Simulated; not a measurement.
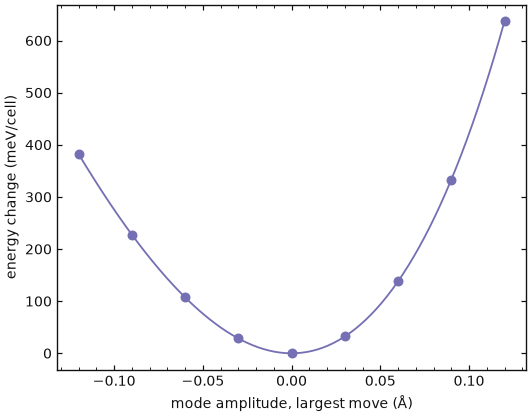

Plotted: energy change against mode amplitude for Al₂O₃, space group R3m (No. 160).

Structure:
```
CELL_PARAMETERS angstrom
1.49411 0.86262 5.71797
-1.49411 0.86262 5.71797
0.00000 -1.72524 5.71797
ATOMIC_POSITIONS crystal
Al 0.80702 0.80702 0.80702
Al 0.30666 0.30666 0.30666
O 0.97186 0.97186 0.97186
O 0.41789 0.41789 0.41789
O 0.19357 0.19357 0.19357
```

Displacement pattern for amplitude 1 (x, y, z for each atom, in the order of the cell):
| atom | x | y | z |
| --- | --- | --- | --- |
| Al1 | 0.00 | 0.00 | 0.00 |
| Al2 | 0.00 | −0.56 | 0.00 |
| O3 | 0.00 | 1.00 | 0.00 |
| O4 | 0.00 | −0.04 | 0.00 |
| O5 | 0.00 | −0.02 | 0.00 |

Calculation: a normal mode of the cell frozen into a crystal at growing amplitude, by plane-wave density functional theory with PAW datasets, free energies less that of the undisturbed cell; scalar-relativistic. Level: LDA, no spin polarisation.

- wave cutoff: 420 eV
- k mesh: 12×12×12
- occupations: Gaussian
- smearing width: 0.05 eV
- k shift: (0, 0, 0) (mesh steps)
- start: relaxed

Does the undistorted structure sit at the bottom of the curve?

Yes: the energy rises on both sides of the starting structure, which is therefore a minimum along this path.

What does the calculation give for the harmonic force constant k (E = k x²/2 near the start)?

67.3 eV/Å².

Cost: 9 of the runs behind this (LDA single point; inputs of 5 atoms) took 21 to 40 s of wall time each (median 26 s), on 2 threads of Intel Xeon at 2.5 GHz (Skylake/Cascade Lake). Launch command: `dft run input.yaml --threads 2 --pin off --max-ram 5120MiB --backend cpu --events-out ev --progress --plain --runs-dir out`. The hosts were shared, and the program was a development build.
